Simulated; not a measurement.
System: NbInPb₂O₆.

Space group Fm-3m; not relaxed (largest force 0.4 eV/Å); the calculation finds a residual pressure of about −2 GPa at this fixed cell. Spin-orbit coupling, left out here, splits and shifts the levels of such heavy elements, by tenths of an eV up to several eV. The cell comes from a database of computed structures, not from a measurement.

```
Nb In Pb O
1.0
     8.30885    0.00000    0.00000
     0.00000    8.30885    0.00000
     0.00000    0.00000    8.30885
Nb In Pb O
4 4 8 24
Direct
  0.00000 0.00000 0.00000
  0.50000 0.50000 0.00000
  0.50000 0.00000 0.50000
  0.00000 0.50000 0.50000
  0.50000 0.00000 0.00000
  0.00000 0.50000 0.00000
  0.00000 0.00000 0.50000
  0.50000 0.50000 0.50000
  0.75000 0.25000 0.25000
  0.25000 0.75000 0.25000
  0.25000 0.25000 0.75000
  0.75000 0.75000 0.75000
  0.25000 0.25000 0.25000
  0.75000 0.75000 0.25000
  0.75000 0.25000 0.75000
  0.25000 0.75000 0.75000
  0.75849 0.00000 0.00000
  0.25849 0.50000 0.00000
  0.25849 0.00000 0.50000
  0.75849 0.50000 0.50000
  0.24151 0.00000 0.00000
  0.74151 0.50000 0.00000
  0.74151 0.00000 0.50000
  0.24151 0.50000 0.50000
  0.50000 0.00000 0.25849
  0.00000 0.50000 0.25849
  0.00000 0.00000 0.75849
  0.50000 0.50000 0.75849
  0.00000 0.00000 0.24151
  0.50000 0.50000 0.24151
  0.50000 0.00000 0.74151
  0.00000 0.50000 0.74151
  0.50000 0.25849 0.00000
  0.00000 0.75849 0.00000
  0.00000 0.25849 0.50000
  0.50000 0.75849 0.50000
  0.00000 0.24151 0.00000
  0.50000 0.74151 0.00000
  0.50000 0.24151 0.50000
  0.00000 0.74151 0.50000
```

The calculation used an electronic-structure code, DFT PBE, scalar-relativistic, plane waves, PAW.

> What makes up the frontier states of this crystal?

It is gapped, with a Kohn–Sham gap of 2.4 eV on the k-point mesh. The top of the valence band: O 2p (95 %) by Löwdin projection on a minimal orbital set; in space O about 95 %, Pb little, In little and Nb little. The bottom of the conduction band: Pb 6p (65 %), O 2s (15 %) and O 2p (10 %) by Löwdin projection on a minimal orbital set; in space Pb about 55 %, O about 40 %, Nb little and In little.

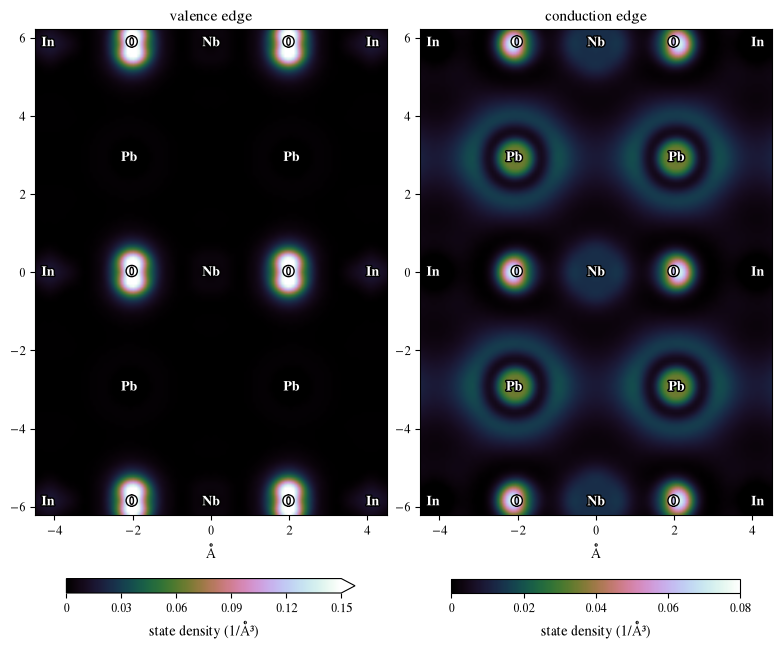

Computed densities of these states (windows −0.6 to 0.0 eV and +2.4 to +3.0 eV about the valence-band maximum) on the (110) plane of the conventional cell.

Core electrons are frozen (PAW), so the fields are smoothed inside the atomic spheres.

Timing: of two timed runs behind this (inputs of 10 atoms), the shorter took 9 s of wall time and the longer 62 s, on 2 threads of Arm Neoverse N1. Launch command: `dft run input.yaml --threads 2 --pin off --max-ram 4096MiB --backend cpu --events-out ev --progress --plain --runs-dir out`. The hosts were shared with other jobs. The program was a development build.
